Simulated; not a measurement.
**Hf$_{16}$N$_{15}$ClO$_{8}$: single-point calculation (part 1 of 2)**

The run: single-point calculation of Hf$_{16}$N$_{15}$ClO$_{8}$ (defect cell, 40 atoms in the cell). Method and program: DFT PBE, scalar-relativistic, plane waves, PAW, spin-polarised.

The structure derives from a Materials Project entry.

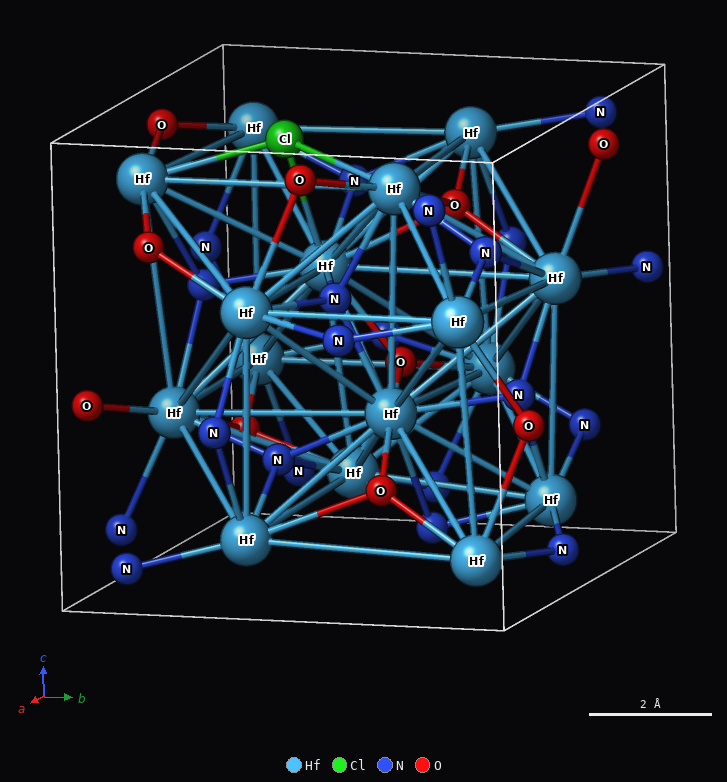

**Figure 1.** The structure (ball-and-stick view of the cell of the calculation, seen slightly off an axis).

### Results in brief

```json
{"quantity": "outcome", "value": "converged"}
{"quantity": "electrons treated", "value": "546"}
{"quantity": "free energy", "value": "−262981.3237 eV"}
{"quantity": "Fermi energy", "value": "18.349 eV"}
{"quantity": "gap on the k-point mesh", "value": "none (metallic)"}
{"quantity": "net moment of the cell", "value": "0.00 μB"}
{"quantity": "integrated absolute moment", "value": "0.00 μB"}
{"quantity": "largest force (length of the vector)", "value": "0.063 eV/Å"}
{"quantity": "hardware", "value": "4 threads of Arm Neoverse N1, 98 GiB of memory available, shared host"}
{"quantity": "wall time", "value": "17 min (CPU time 67 min)"}
{"quantity": "peak memory", "value": "4.7 GiB"}
```

Spin–orbit coupling is left out, which matters for Hf.

### Input file
```yaml
crystal:
  lattice:
    - [6.155812, 0.0, 4.895717]
    - [-3.219611, 5.526143, 4.895717]
    - [-3.219611, -5.526143, 4.895717]
  atoms:
    - { symbol: Hf, position: [0.4011344745, 0.8768676949, 0.1480616111] }
    - { symbol: Hf, position: [0.3967429362, 0.376970644, 0.6256192515] }
    - { symbol: Hf, position: [0.9193373455, 0.8801333492, 0.6377597403] }
    - { symbol: Hf, position: [0.8985529107, 0.3808385037, 0.1462971108] }
    - { symbol: Hf, position: [0.6131836297, 0.6228001884, 0.8473593529] }
    - { symbol: Hf, position: [0.6099470307, 0.1097404122, 0.3468083194] }
    - { symbol: Hf, position: [0.0866820744, 0.6200704454, 0.3527115193] }
    - { symbol: Hf, position: [0.1143327358, 0.1098586179, 0.8505331201] }
    - { symbol: Hf, position: [0.37767367, 0.421307136, 0.1828924011] }
    - { symbol: Hf, position: [0.3961281576, 0.8971730493, 0.6217798301] }
    - { symbol: Hf, position: [0.9034129714, 0.3952179674, 0.634203455] }
    - { symbol: Hf, position: [0.9057592798, 0.9038840165, 0.1261750433] }
    - { symbol: Hf, position: [0.628001613, 0.0583268014, 0.8469431812] }
    - { symbol: Hf, position: [0.6174337808, 0.6044380264, 0.3672100293] }
    - { symbol: Hf, position: [0.1070722578, 0.1061157307, 0.3549850295] }
    - { symbol: Hf, position: [0.109828879, 0.6004908242, 0.8604025604] }
    - { symbol: Cl, position: [0.4977530737, 0.3312350976, 0.9168952705] }
    - { symbol: "N", position: [0.4957293571, 0.8476618278, 0.390868674] }
    - { symbol: "N", position: [0.9960879834, 0.352635778, 0.3946292162] }
    - { symbol: "N", position: [0.9936851317, 0.8511234561, 0.8903480475] }
    - { symbol: "N", position: [0.4970635981, 0.644544115, 0.0993430542] }
    - { symbol: "N", position: [0.4976973648, 0.1393118928, 0.5968250819] }
    - { symbol: "N", position: [0.9963521276, 0.6401955646, 0.603631679] }
    - { symbol: "N", position: [0.9981449299, 0.1480112549, 0.0957219377] }
    - { symbol: "N", position: [0.6567883108, 0.8433696192, 0.7294053864] }
    - { symbol: "N", position: [0.6440048732, 0.3573769968, 0.2639084723] }
    - { symbol: "N", position: [0.1452071433, 0.8570371068, 0.2545702628] }
    - { symbol: "N", position: [0.1536750376, 0.3523859724, 0.7563796453] }
    - { symbol: "N", position: [0.6469975776, -0.0010450143, 0.0989041609] }
    - { symbol: "N", position: [0.6417793857, 0.4937069725, 0.6127184336] }
    - { symbol: "N", position: [0.1490830863, 0.0089155461, 0.5990969346] }
    - { symbol: "N", position: [0.1373409632, 0.5097742022, 0.1052089262] }
    - { symbol: O, position: [0.3537830569, -0.0018440326, 0.9036883652] }
    - { symbol: O, position: [0.3384952801, 0.5198133604, 0.4146654774] }
    - { symbol: O, position: [0.8475890321, 0.0079251924, 0.4065417394] }
    - { symbol: O, position: [0.8447342987, 0.5022494131, 0.9090361108] }
    - { symbol: O, position: [0.3467943412, 0.1657173123, 0.2573231758] }
    - { symbol: O, position: [0.3517495908, 0.6562609309, 0.7594787361] }
    - { symbol: O, position: [0.8509351468, 0.1568686812, 0.7521857533] }
    - { symbol: O, position: [0.843279837, 0.6679343653, 0.2521001019] }
magnetization:
  spin_polarized: true
basis:
  ecutwfc: 420
  fft_grid_basis: typed
kpoints:
  mp_grid: { grid: [2, 2, 2] }
hamiltonian:
  xc: pbe
  pseudopotentials: { kind: paw }
scf:
  occupations: { method: gaussian, width: 0.05 }
  n_extra_bands: 15
output:
  forces: true
  stress: false
  eigenvalues: true
  bader: false
  write_density: false
  volumetric_format: npy
  populations: true
  band_densities:
    - { e_range: [-0.25, 0.25] }
    - { e_range: [-1.2, 0.0] }
    - { e_range: [0.0, 1.2] }
  dos:
    e_range: [-30, 8]
    de: 0.02
    method: { smearing: { sigma: 0.03, scheme: gaussian } }
    projected: { site_lists: { Cl: [Cl], Hf: [Hf], "N": ["N"], O: [O] } }
checkpoint:
  read: start.run
  write: ck
  compress: false
  write_wavefunctions: false
  write_every: 100000
```

Run as:
```bash
dft run input.yaml --threads 4 --pin off --max-ram 10240MiB --backend cpu --events-out ev --progress --plain --runs-dir out
```

### What the program printed
```
Warning: checkpoint.read: spin seed differs: saved b51ef9e39d64…, current 742932df1470…; the loaded state replaces the seed-built initial guess (but the starting_ns of a DFT+U solve that opens without the state's occupation matrices), so the run may converge into the producing seed's basin, or, where the symmetry group that follows from this deck's starting moments and starting_ns does not hold the saved magnetisation, lose that magnetisation at its first build. Where atoms have moved since the state was saved, this difference can also decide whether moments are moved with them. A self-consistent run of this deck without the state starts from its starting moments and, under a DFT+U term, its starting_ns
scf.n_extra_bands = 15 over 273 filled bands (N_el = 546.0): the run solves 288 bands
Engine: dft, aarch64-unknown-linux-gnu
Pseudopotentials: kind: paw
Pseudopotential: Hf, paw, valence charge 26, recommended cutoff 420 eV (normal), Hf.paw
Pseudopotential: Cl, paw, valence charge 7, recommended cutoff 420 eV (normal), Cl.paw
Pseudopotential: N, paw, valence charge 5, recommended cutoff 420 eV (normal), N.paw
Pseudopotential: O, paw, valence charge 6, recommended cutoff 420 eV (normal), O.paw
Functional definition: PBE
  parameter kappa = 0.804
  parameter beta = 0.06672455060314922
  exchange = pbe_x(kappa = kappa, mu = beta*pi^2/3)
  correlation = pbe_c(beta = beta)
Crystal: 40 atoms, lattice volume = 507.293 Å³
Basis set: ecut = 420 eV, 9953 PW (Γ), exchange–correlation on 108×108×108 points (8 copies of the dense FFT grid, shifted against one another)
Bands: 288, of which v1, the nominal top of the filled ones, is band 273 counted from 1 (272 counted from 0)
Symmetry: 1 space group operations
Space group: P1 (ITA 1), of the structure as read, at distance tolerance 8.0e-5 Å
k-points: 8
Non-local potential: Hf, projectors of the file, l = 0: 3, l = 1: 2, l = 2: 2, l = 3: 3
Non-local potential: Cl, projectors of the file, l = 0: 2, l = 1: 2, l = 2: 2
Non-local potential: N, projectors of the file, l = 0: 2, l = 1: 2, l = 2: 1
Non-local potential: O, projectors of the file, l = 0: 2, l = 1: 2, l = 2: 1
PAW form: soft (Blöchl's): semilocal exchange-correlation on the pseudo side does not see the compensation charge
PAW one-centre angular grid: Hf, 590 points (default); XC on 64 Gauss nodes
PAW one-centre angular grid: Cl, 110 points (default); XC on 64 Gauss nodes
PAW one-centre angular grid: N, 110 points (default); XC on 64 Gauss nodes
PAW one-centre angular grid: O, 110 points (default); XC on 64 Gauss nodes
Initial density: read from a saved state, or passed on in memory by an earlier SCF of this step, an earlier step, the calling program or the single point that the run made first
Stability of the state it starts from, as read at its close in the collinear treatment: not read negative (Ritz values of 1 − χ₀K, real part plus size of imaginary part, from 1.0 to 1.1, by its mixing steps under no symmetry); its run was given moments
Initial wavefunctions: pseudopotential atomic-orbital guess
Functional: x = pbe(κ = 0.804, μ = 0.2195149727645171), c = pbe(β = 0.06672455060314922)
iter 1 solved again at ethr=1.00e-7 eV; its pass at ethr=3.10e-3 eV (dr2=5.48e-4 eV) is discarded
SCF iter   1: F=—  HF=-262981.322638 eV  |F-HF|=—  |Δ(HF+E_count)|=         —  Δρ=1.59e-6 (↑1.59e-6 ↓1.59e-6)  dr2=6.95e-8  dr2_m=4.50e-12  M=-0.000 μB ∫|m|=0.000 μB  β_m=0.30  ethr=1.00e-7  ⟨swp⟩=4.0  Hψ=30930  notcnv=0
eigensolver tolerance schedule: the retry pair's looser diagonalisation over-reported the residual by 7875.82 of it (diagonalisation noise at 0.34 of the residual, at the tolerance the schedule requests for it); recorded, not acted on — ethr = c·dr2/N_el stays at c = 1.0e-1
preconditioner: auto → Resta (q_TF=auto, 2.762 Å⁻¹)  ε∞=6.6  [insulator: Δε(μ)=0.063 eV  Ē_g=15.770 eV  σ=0.050 eV  W_gap=0.62  n_scr=180 (ndim 8)  ℏωp=37.4 eV  f_vac=0.033  D(μ)=9.18/eV (n_scr^D=52)  ε∞_Penn≈6.6]
spin=Collinear: Resta preconditioning applied to the charge; magnetization (m = ρ↑ − ρ↓) channel mixes plain (no charge-response kernel on spin).
SCF iter   2: F=—  HF=-262981.323664 eV  |F-HF|=—  |Δ(HF+E_count)|=   1.03e-3  Δρ=1.11e-6 (↑1.11e-6 ↓1.11e-6)  dr2=3.89e-8  dr2_m=3.25e-12  M=-0.000 μB ∫|m|=0.000 μB  β_m=0.46  ethr=1.27e-11  ⟨swp⟩=9.8  Hψ=23348  notcnv=0
SCF iter   3: F=-262981.323664 eV  HF=-262981.323664 eV  |F-HF|=9.31e-9  |Δ(HF+E_count)|=   1.60e-8  Δρ=6.72e-7 (↑6.71e-7 ↓6.72e-7)  dr2=1.55e-8  dr2_m=1.65e-12  M=-0.000 μB ∫|m|=0.000 μB  ethr=7.13e-12  ⟨swp⟩=2.0  Hψ=11743  notcnv=0
SCF 1 converged in 3 iterations: F = -262981.323664 eV  dr2 = 1.55e-8
  greatest PAW one-centre occupation: 0.999 electrons in one spin orbital (limit 2), on the Hf atom at site 14 (counted from 0), in its partial waves of l = 0
NSCF: frozen V_eff on 8 k-points
SCF converged after 3 iterations
Magnetization: -0.0000 μB (273.0000 up, 273.0000 down)
Absolute magnetization: 0.0000 μB (∫|ρ↑−ρ↓|, with the PAW one-centre terms)
Spin contamination: 0.0000 ħ² per cell (⟨S²⟩ above its minimum at these occupations)
Per-site moments (μB) at R_I (Å): [(1.275231266118157e-8, 0.8339137716793479), (-2.6962148444251647e-7, 0.8430669730078566), (-9.708394471943648e-8, 0.8315951101303757), (-2.6494260860397465e-7, 0.8404621282765129), (-9.422271039063336e-8, 0.8266390502971864), (1.1589385062857978e-8, 0.8522284663666445), (-6.219795662831873e-7, 0.8623488514248434), (-8.675525734224279e-8, 0.8614906675499153), (-6.192529334915386e-7, 0.85291259456863), (-5.173803104646449e-8, 0.8338974179484384), (-2.458660762045348e-7, 0.848668911794975), (-7.639497281804982e-8, 0.8403846087513461), (-5.396052764838626e-8, 0.8308968997808462), (-1.2823889719416177e-7, 0.8377186979949915), (-1.1042838061308908e-7, 0.8538155833723066), (-2.963297594116955e-7, 0.8588600487185549), (-1.3973732350251921e-8, 0.9964592833168157), (2.0604810645972433e-9, 0.8338974179484384), (2.1470162784368908e-7, 0.848668911794975), (1.109975531602455e-7, 0.8403846087513461), (7.16351942663205e-10, 0.8339137716793479), (-2.694963331783164e-8, 0.8430669730078566), (1.6426238615752152e-7, 0.8315951101303757), (1.1832736590985141e-7, 0.8404621282765129), (5.9402963921439125e-9, 0.8266390502971864), (-1.1626919067664461e-7, 0.8639396172491919), (4.4644341308299835e-8, 0.8623488514248434), (1.6493775936424414e-8, 0.8614906675499153), (-1.3160924962121953e-8, 0.8540005015952908), (1.0240786996358463e-7, 0.8811554849571931), (3.4112764989894523e-8, 0.8669487576608126), (2.9178405666366056e-7, 0.8588600487185549), (-1.8359674895416514e-8, 0.8631300557376724), (4.908403810800875e-8, 0.8478471623638425), (1.146341399598113e-8, 0.8522284663666445), (3.452122888267597e-8, 0.8590258660707584), (-2.3372038640399005e-9, 0.8538155833723066), (-1.596133535587901e-8, 0.8603058850148682), (-2.5369557189306435e-9, 0.8476897773779482), (1.931953283898849e-8, 0.8377186979949915)]
Free energy (F): -262981.323664 eV
Harris-Foulkes:  -262981.323664 eV  (|F-HF|=9.31e-9)
Internal energy: -262981.312193 eV  (E = F + TS)
E sigma→0 (E₀):  -262981.317928 eV
Entropy (-TS):   -0.011471 eV (-0.287 meV/atom)
Fermi energy:    18.348860 eV
--- Per-component energies (eV) ---
  E_band       = 405.147963
  E_kinetic    = 10306.780068
  E_local      = -93351.758843  (includes V_loc(G=0)·N_el)
  E_nonlocal   = -18791.220644
  E_hartree    = 43172.185112
  E_xc         = -6412.913713
  E_vxc        = -6298.262861  (∫ρ·V_xc dr)
  E_paw        = -114679.186358  (= ΣΔE_a)
  E_vpaw       = 22195.219228  (= ΣTr[D̂ρ^β])
  E_aug_tail   = 0.021180  (compensation charges beyond the density's cutoff)
  E_ewald      = -83225.218995
  E_smearing   = -0.011471  (= −TS)
  E_closure    = -0.000000  (closes the sum)
  Σ components = -262981.323664   (vs F -262981.323664, Δ=0.00e0)
--- Forces (eV/Å), atoms counted from 1 ---
  atom   1  Hf    -0.04435580    -0.02652736     0.01277283
  atom   2  Hf    -0.00892502     0.00967334     0.02819853
  atom   3  Hf    -0.00009893    -0.00254944     0.00027973
  atom   4  Hf     0.00655576     0.00730628     0.02098393
  atom   5  Hf     0.02386556     0.01726030     0.01919010
  atom   6  Hf     0.03573999     0.00251351    -0.01623578
  atom   7  Hf    -0.00350182    -0.00216961    -0.01273628
  atom   8  Hf    -0.00328374    -0.00472138    -0.01435196
  atom   9  Hf     0.02274908     0.02320157    -0.03634503
  atom  10  Hf     0.00330360     0.00568203    -0.04230388
  atom  11  Hf    -0.00261776     0.03363354    -0.00151940
  atom  12  Hf     0.02477351     0.00873460     0.00198866
  atom  13  Hf     0.03514829    -0.03256505    -0.00244682
  atom  14  Hf    -0.00439455    -0.03180059     0.02358311
  atom  15  Hf    -0.00218873    -0.01354693     0.00989366
  atom  16  Hf     0.00379848    -0.01321810    -0.01277327
  atom  17  Cl    -0.04168275    -0.02247152    -0.04177212
  atom  18  N     -0.01409496    -0.00767863    -0.00068879
  atom  19  N      0.00296774    -0.00580095    -0.00882449
  atom  20  N     -0.01287686     0.01199350    -0.00128554
  atom  21  N      0.02411141     0.01376071     0.01032446
  atom  22  N     -0.00005464     0.02730432     0.03407612
  atom  23  N     -0.01061047    -0.01247741     0.00362674
  atom  24  N      0.00134522    -0.00238613    -0.00785920
  atom  25  N      0.01641329    -0.02023349     0.01144666
  atom  26  N     -0.01777809    -0.00448889     0.01309625
  atom  27  N      0.01569293     0.02058693    -0.00763214
  atom  28  N     -0.03052716    -0.00291044     0.00788684
  atom  29  N      0.00015756     0.00915182     0.02978297
  atom  30  N     -0.00075975     0.00475133     0.01058333
  atom  31  N      0.00523325    -0.01502915     0.00044705
  atom  32  N     -0.00216785     0.02369402    -0.00882113
  atom  33  O     -0.01368326     0.01270983    -0.00062123
  atom  34  O      0.03804265     0.00377410    -0.00480386
  atom  35  O      0.00203207     0.01037920    -0.01881985
  atom  36  O     -0.02327351    -0.00926042    -0.01423050
  atom  37  O     -0.00447226    -0.00502477     0.00816421
  atom  38  O      0.01424287    -0.01168405    -0.01431870
  atom  39  O     -0.02646594    -0.01614510     0.02024628
  atom  40  O     -0.00836758     0.01655414     0.00180719
  max |Σ_I F_I| component: 2.43e-5 eV/Å
--- Band table (eV; the first three rows and the last of 16) ---
```
